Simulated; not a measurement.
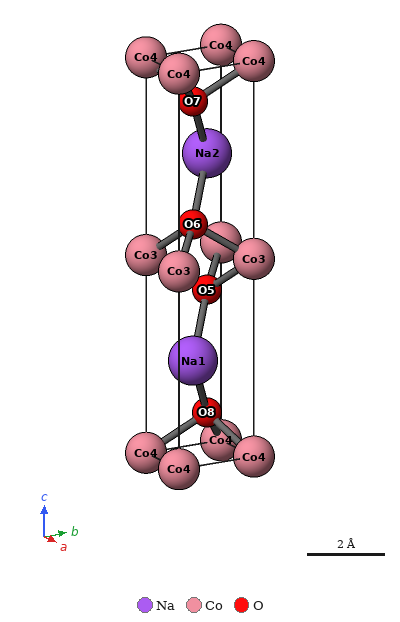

The structure as given in the input (ball-and-stick view of the cell of the calculation, seen slightly off an axis; atoms are numbered from 1 in the order of the input). An atom can appear more than once, as a periodic image. Near neighbours in the periodic cell (some may lie outside the picture): Na has 6 O at 2.32 Å; Co has 6 O at 1.93 Å; O has 3 Co at 1.93 Å and 3 Na at 2.32 Å.

Dielectric-response calculation, with input and output: NaCoO₂

The run: dielectric-response calculation of NaCoO₂ (8 atoms in the cell). Method and program: DFT, r2SCAN, plane waves, PAW, no spin polarisation.

The structure derives from a Materials Project entry. The geometry comes from this level: r2SCAN. Figures and captions count atoms from 1; the log counts them from 0 in places.

The input
```yaml
crystal:
  lattice:
    - [2.8761858552, 0.0, 0.0]
    - [-1.4380929276, 2.4908500166, 0.0]
    - [0.0, 0.0, 10.4163800752]
  atoms:
    - { symbol: Na, position: [0.6666666667, 0.3333333333, 0.25] }
    - { symbol: Na, position: [0.3333333333, 0.6666666667, 0.75] }
    - { symbol: Co, position: [0.0, 0.0, 0.5] }
    - { symbol: Co, position: [0.0, 0.0, 0.0] }
    - { symbol: O, position: [0.3333333333, 0.6666666667, 0.4053800873] }
    - { symbol: O, position: [0.6666666667, 0.3333333333, 0.5946199127] }
    - { symbol: O, position: [0.6666666667, 0.3333333333, 0.9053800873] }
    - { symbol: O, position: [0.3333333333, 0.6666666667, 0.0946199127] }
kpoints:
  mp_grid: { grid: [9, 9, 2] }
hamiltonian:
  xc: r2scan
scf:
  occupations: { method: fixed }
dielectric: {}
```

Launch command:
```bash
dft run input.yaml --threads 4 --pin off --max-ram 5529MiB --backend cpu --events-out ev --progress --plain --runs-dir out
```

Log
```
Engine: dft, aarch64-unknown-linux-gnu
Pseudopotentials: kind: paw
Pseudopotential: Na, paw, valence charge 9, recommended cutoff 500 eV (meta_gga), Na.paw
Pseudopotential: Co, paw, valence charge 17, recommended cutoff 500 eV (meta_gga), Co.paw
Pseudopotential: O, paw, valence charge 6, recommended cutoff 500 eV (meta_gga), O.paw
Functional definition: r2SCAN
  parameter k0 = 0.174
  parameter k1 = 0.065
  parameter a1 = 4.9479
  exchange = r2scan_x(k0 = k0, k1 = k1, a1 = a1)
  correlation = r2scan_c
Crystal: 8 atoms, lattice volume = 74.624 Å³
Basis set: ecut = 500 eV, 1885 PW (Γ), exchange–correlation on 96×96×320 points (64 copies of the dense FFT grid, shifted against one another)
Bands: 46, of which v1, the nominal top of the filled ones, is band 38 counted from 1 (37 counted from 0)
Symmetry: 24 space group operations
k-points: 50 of 162 (irreducible under 2 space group operations, time reversal used)
Non-local potential: Na, projectors of the file, l = 0: 3, l = 1: 2, l = 2: 1
Non-local potential: Co, projectors of the file, l = 0: 3, l = 1: 2, l = 2: 3, l = 3: 1
Non-local potential: O, projectors of the file, l = 0: 2, l = 1: 2, l = 2: 1
PAW form: soft (Blöchl's): semilocal exchange-correlation on the pseudo side does not see the compensation charge
PAW frozen core: Na, regenerated for the run's functional (the file was generated under x = pbe(κ = 0.804, μ = 0.2195149727645171), c = pbe(β = 0.06672455060314922))
PAW frozen core: Co, regenerated for the run's functional (the file was generated under x = pbe(κ = 0.804, μ = 0.2195149727645171), c = pbe(β = 0.06672455060314922))
PAW frozen core: O, regenerated for the run's functional (the file was generated under x = pbe(κ = 0.804, μ = 0.2195149727645171), c = pbe(β = 0.06672455060314922))
PAW one-centre angular grid: Na, 302 points (default); XC on 339 of its mesh's 2595 points in the sphere
PAW one-centre angular grid: Co, 590 points (default); XC on 160 Gauss nodes
PAW one-centre angular grid: O, 302 points (default); XC on 160 Gauss nodes
Initial density: superposition of atomic densities (neutral atoms: chi_scale 0, normalization atom), corrected by the library's trained network
Initial wavefunctions: pseudopotential atomic-orbital guess
Functional: x = r2scan, c = r2scan; τ floored in thin density (d = 2e-4 eV/Å³)
SCF iter   1: F=—  HF=-15516.551239 eV  |F-HF|=—  |Δ(HF+E_count)|=         —  Δρ=2.48e-2  dr2=4.23e-1  dr2_τ=5.02e-1  ethr=1.77e-3  ⟨swp⟩=4.0  Hψ=7144  notcnv=0  defer=200
preconditioner: auto → Resta (q_TF=auto, 2.737 Å⁻¹)  ε∞=5.1  [insulator: Δε(μ)=1.697 eV  Ē_g=15.898 eV  n_scr=26 (ndim 8)  ℏωp=32.2 eV  f_vac=0.058  ε∞_Penn≈5.1]
SCF iter   2: F=—  HF=-15516.884905 eV  |F-HF|=—  |Δ(HF+E_count)|=   3.34e-1  Δρ=2.62e-2  dr2=2.51e-1  dr2_τ=1.83e-2  ethr=5.57e-4  ⟨swp⟩=2.3  Hψ=3983  notcnv=0  defer=200
SCF iter   3: F=—  HF=-15516.849737 eV  |F-HF|=—  |Δ(HF+E_count)|=   3.52e-2  Δρ=7.12e-3  dr2=2.82e-2  dr2_τ=2.25e-3  ethr=3.30e-4  ⟨swp⟩=2.0  Hψ=2606  notcnv=0  defer=200
SCF iter   4: F=—  HF=-15516.851824 eV  |F-HF|=—  |Δ(HF+E_count)|=   2.09e-3  Δρ=2.78e-3  dr2=3.36e-3  dr2_τ=4.45e-4  ethr=3.72e-5  ⟨swp⟩=2.4  Hψ=4034  notcnv=0  defer=294
SCF iter   5: F=—  HF=-15516.851685 eV  |F-HF|=—  |Δ(HF+E_count)|=   1.39e-4  Δρ=1.02e-3  dr2=4.31e-4  dr2_τ=2.09e-5  ethr=4.41e-6  ⟨swp⟩=2.0  Hψ=3097  notcnv=0  defer=298
SCF iter   6: F=—  HF=-15516.851638 eV  |F-HF|=—  |Δ(HF+E_count)|=   4.64e-5  Δρ=1.99e-4  dr2=2.69e-5  dr2_τ=1.01e-6  ethr=5.67e-7  ⟨swp⟩=2.4  Hψ=4114  notcnv=0  defer=292
SCF iter   7: F=—  HF=-15516.851626 eV  |F-HF|=—  |Δ(HF+E_count)|=   1.23e-5  Δρ=9.71e-5  dr2=5.13e-6  dr2_τ=1.44e-7  ethr=3.53e-8  ⟨swp⟩=2.0  Hψ=3172  notcnv=0  defer=188
SCF iter   8: F=—  HF=-15516.851628 eV  |F-HF|=—  |Δ(HF+E_count)|=   2.39e-6  Δρ=8.54e-6  dr2=5.25e-8  dr2_τ=1.16e-8  ethr=6.76e-9  ⟨swp⟩=2.0  Hψ=2392  notcnv=0  defer=188
SCF iter   9: F=—  HF=-15516.851628 eV  |F-HF|=—  |Δ(HF+E_count)|=   1.91e-8  Δρ=9.63e-6  dr2=5.03e-8  dr2_τ=2.75e-9  ethr=6.90e-11  ⟨swp⟩=2.0  Hψ=4012  notcnv=0  defer=188
SCF iter  10: F=—  HF=-15516.851628 eV  |F-HF|=—  |Δ(HF+E_count)|=   4.44e-9  Δρ=1.13e-6  dr2=3.33e-10  dr2_τ=1.24e-10  ethr=6.62e-11  ⟨swp⟩=2.0  Hψ=2363  notcnv=0  defer=188
SCF iter  11: F=—  HF=-15516.851628 eV  |F-HF|=—  |Δ(HF+E_count)|=  1.27e-10  Δρ=1.33e-6  dr2=1.00e-9  dr2_τ=3.87e-11  ethr=1.00e-12  ⟨swp⟩=10.1  Hψ=8692  notcnv=0
SCF iter  12: F=-15516.851628 eV  HF=-15516.851628 eV  |F-HF|=9.09e-12  |Δ(HF+E_count)|=  9.82e-11  Δρ=1.88e-7  dr2=2.33e-11  dr2_τ=7.16e-13  ethr=1.00e-12  ⟨swp⟩=1.9  Hψ=5495  notcnv=0
SCF 1 converged in 12 iterations: F = -15516.851628 eV  dr2 = 2.33e-11
  greatest PAW one-centre occupation: 1.002 electrons in one spin orbital (limit 2), on the Co atom at site 3 (counted from 0), in its partial waves of l = 1
NSCF: frozen V_eff on 4 k-points
DFPT response loops at Γ: preconditioner auto → Resta (q_TF=auto, 2.737 Å⁻¹)  ε∞=5.8 (no band partly filled); β = 1.00, the filter's whole step (`scf.mixing.beta` (0.50) is not read by the response loops at its default; to damp them type it under 1.00, their step now; it binds the ground state too); Broyden in place of MSR1
── the response to a field inside a basis, on 10×10×2 k-points: an SCF that follows is theirs, and a resumed run solves both again ──
Bands: 39, of which v1, the nominal top of the filled ones, is band 38 counted from 1 (37 counted from 0)
k-points: 30 of 200 (irreducible under 8 space group operations)
Initial density: handed on by an earlier stage of this run
Initial wavefunctions: pseudopotential atomic-orbital guess (no wavefunctions were taken with the density)
Eigensolver: Dense (30 Hₖ)
SCF iter   1: F=—  HF=-15516.585545 eV  |F-HF|=—  |Δ(HF+E_count)|=         —  Δρ=6.02e-4  dr2=4.80e-5  dr2_τ=9.58e-5  ethr=1.00e-1
preconditioner: auto → Resta (q_TF=auto, 2.737 Å⁻¹)  ε∞=8.2  [insulator: Δε(μ)=1.804 eV  Ē_g=12.022 eV  n_scr=26 (ndim 8)  ℏωp=32.2 eV  f_vac=0.061  ε∞_Penn≈8.2]
SCF iter   2: F=—  HF=-15516.585621 eV  |F-HF|=—  |Δ(HF+E_count)|=   7.60e-5  Δρ=3.92e-4  dr2=4.58e-5  dr2_τ=1.34e-5  ethr=6.31e-8
SCF iter   3: F=—  HF=-15516.585647 eV  |F-HF|=—  |Δ(HF+E_count)|=   2.63e-5  Δρ=2.61e-4  dr2=2.61e-5  dr2_τ=2.35e-6  ethr=6.02e-8
SCF iter   4: F=—  HF=-15516.585646 eV  |F-HF|=—  |Δ(HF+E_count)|=   1.13e-6  Δρ=5.15e-5  dr2=1.40e-6  dr2_τ=7.42e-8  ethr=3.44e-8
SCF iter   5: F=—  HF=-15516.585645 eV  |F-HF|=—  |Δ(HF+E_count)|=   6.98e-7  Δρ=2.96e-5  dr2=3.44e-7  dr2_τ=1.13e-8  ethr=1.85e-9
SCF iter   6: F=-15516.585645 eV  HF=-15516.585645 eV  |F-HF|=1.73e-9  |Δ(HF+E_count)|=   1.93e-8  Δρ=5.03e-6  dr2=1.30e-8  dr2_τ=8.78e-10  ethr=4.52e-10
SCF 1 converged in 6 iterations: F = -15516.585645 eV  dr2 = 1.30e-8
DFPT response loops at Γ: mixed as the last ones told, above
SCF converged after 12 iterations
Free energy (F): -15516.851628 eV
Harris-Foulkes:  -15516.851628 eV  (|F-HF|=9.09e-12)
Internal energy: -15516.851628 eV  (E = F + TS)
E sigma→0 (E₀):  -15516.851628 eV
Fermi energy:    10.422715 eV
--- Per-component energies (eV) ---
  E_band       = -1089.685573
  E_kinetic    = 1852.235070
  E_local      = -10887.165744  (includes V_loc(G=0)·N_el)
  E_nonlocal   = 1334.283351
  E_hartree    = 4394.387547
  E_xc         = -683.831157
  E_vxc        = -992.747616  (∫ρ·V_xc dr)
  E_paw        = -4215.108493  (= ΣΔE_a)
  E_vpaw       = -1249.878434  (= ΣTr[D̂ρ^β])
  E_aug_tail   = 0.004505  (compensation charges beyond the density's cutoff)
  E_vtau       = 64.807885  (kinetic-family band-sum trace: ∫τ·v_τ [+ j·A + Jᵃ·Aᵃ] dr)
  E_ewald      = -7310.885997
  E_core_change = -0.770711  (= ΣΔE_core)
  E_smearing   = -0.000000  (= −TS)
  E_closure    = 0.000000  (closes the sum)
  Σ components = -15516.851628   (vs F -15516.851628, Δ=0.00e0)
--- Band table (eV; the first three rows and the last of 50) ---
  k-point 0: bands = ["-87.8407", "-87.8407", "-49.7127", "-49.7127", "-49.7127", "-49.7127", "-49.6137", "-49.6137", "-42.8824", "-42.8824", "-13.4367", "-13.3905", "-13.2029", "-13.2029", "-13.2029", "-13.2029", "-10.2801", "-9.9958", "-8.6655", "-8.3716", "3.7776", "4.5277", "5.4431", "5.4431", "5.4543", "5.4543", "6.9337", "8.2525", "8.5029", "8.5029", "8.5383", "8.5383", "9.1722", "9.1722", "9.1756", "9.1756", "10.1158", "10.3498", "13.2258", "13.2258", "13.2496", "13.2496", "15.0628", "16.6789", "18.4985", "19.8550"]
  k-point 1: bands = ["-87.8407", "-87.8407", "-49.7127", "-49.7127", "-49.7127", "-49.7127", "-49.6137", "-49.6137", "-42.8824", "-42.8824", "-13.4140", "-13.4140", "-13.2029", "-13.2029", "-13.2029", "-13.2029", "-10.1493", "-10.1493", "-8.5070", "-8.5070", "4.0985", "4.0985", "5.4487", "5.4487", "5.4487", "5.4487", "7.6101", "7.6101", "8.5205", "8.5205", "8.5205", "8.5205", "9.1740", "9.1740", "9.1740", "9.1740", "10.2594", "10.2594", "13.2378", "13.2378", "13.2378", "13.2378", "15.7321", "15.7321", "19.3399", "19.3399"]
  k-point 2: bands = ["-87.8401", "-87.8401", "-49.7196", "-49.7196", "-49.7143", "-49.7143", "-49.6126", "-49.6126", "-42.8783", "-42.8782", "-13.4110", "-13.3721", "-13.2496", "-13.2476", "-13.2109", "-13.2109", "-10.1307", "-9.8835", "-8.6335", "-8.3782", "3.9696", "4.6714", "5.0429", "5.2272", "5.5237", "5.5339", "7.3946", "7.6128", "7.6689", "8.0510", "8.0710", "8.4406", "9.3756", "9.4191", "9.5288", "9.5427", "10.1708", "10.4227", "12.7947", "12.9413", "13.1671", "13.1878", "15.5767", "16.9479", "19.0514", "20.4427"]
  k-point 49: bands = ["-87.8361", "-87.8361", "-49.7582", "-49.7582", "-49.7331", "-49.7331", "-49.6052", "-49.6052", "-42.8506", "-42.8506", "-13.4837", "-13.4837", "-13.3121", "-13.3121", "-13.2524", "-13.2524", "-8.9910", "-8.9910", "-8.4773", "-8.4773", "4.4623", "4.4623", "4.5295", "4.5295", "5.7666", "5.7666", "5.9821", "5.9821", "6.4393", "6.4393", "7.6687", "7.6687", "9.5789", "9.5789", "9.8306", "9.8306", "10.1443", "10.1443", "12.6227", "12.6227", "12.7569", "12.7569", "18.2888", "18.2888", "22.5216", "22.5216"]
--- Dielectric response (ions clamped): 3 representative field directions + reference, inside a basis on a mesh of 200 k-points (Σ response iterations 15) ---
  ε∞ (high-frequency dielectric tensor):
        6.595498    -0.000000     0.000000
       -0.000000     6.595498    -0.000000
        0.000000    -0.000000     3.356706
  Born effective charges Z* (e; rows j = field, columns β = displacement):
    site 0:
         0.94646   -0.00000    0.00000
        -0.00000    0.94646   -0.00000
         0.00000    0.00000    1.51855
    site 1:
         0.94646   -0.00000    0.00000
        -0.00000    0.94646   -0.00000
         0.00000    0.00000    1.51855
    site 2:
         2.92851    0.00000   -0.00000
         0.00000    2.92851   -0.00000
         0.00000   -0.00000    0.79184
    site 3:
         2.92851    0.00000    0.00000
        -0.00000    2.92851    0.00000
        -0.00000    0.00000    0.79184
    site 4:
        -1.93748   -0.00000    0.00000
         0.00000   -1.93748   -0.00000
        -0.00000    0.00000   -1.15519
    site 5:
        -1.93748    0.00000    0.00000
        -0.00000   -1.93748   -0.00000
         0.00000   -0.00000   -1.15519
    site 6:
        -1.93748    0.00000   -0.00000
         0.00000   -1.93748   -0.00000
        -0.00000    0.00000   -1.15519
    site 7:
        -1.93748   -0.00000    0.00000
        -0.00000   -1.93748   -0.00000
         0.00000   -0.00000   -1.15519
  Z* charge neutrality: 6.585e-3 e pre-enforcement
  solved inside a basis spanned on kpoints, on 10×10×2 k-points, its susceptibility summed on 14×14×4: ε∞ is read to err by 2.2e-2, Z* by 2.2e-2 e (field_mesh: kpoints solves on kpoints); Z* is corrected for what the basis lacks
```

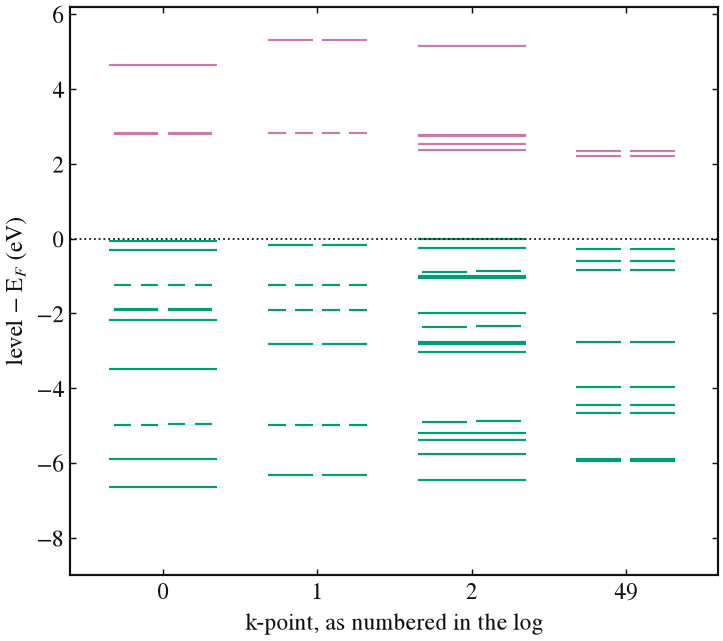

Kohn–Sham levels near the Fermi level (dotted) at the few k-points that the log prints; levels within 0.02 eV of each other stand side by side. Among these points the highest filled and lowest empty levels are 2.20 eV apart; the gap on the full mesh, 1.79 eV, has an edge at a point that isn't printed.

Key numbers

```csv
quantity,value
outcome,converged
space group (tolerance 0.01 Å),P6₃/mmc (194)
electrons treated,76
free energy,−15516.8516 eV
Fermi energy,10.423 eV
gap on the k-point mesh,1.79 eV
"ε∞ (xx, yy, zz)","6.60, 6.60, 3.36"
Born charges (mean of the diagonal),"Co3, Co4 (2.22 e); all 4 O atoms (−1.68 e); Na1, Na2 (1.14 e)"
hardware,"4 threads of Arm Neoverse V1, 24 GiB of memory available, shared host"
wall time,1.7 min (CPU time 6.5 min)
peak memory,1.6 GiB
```
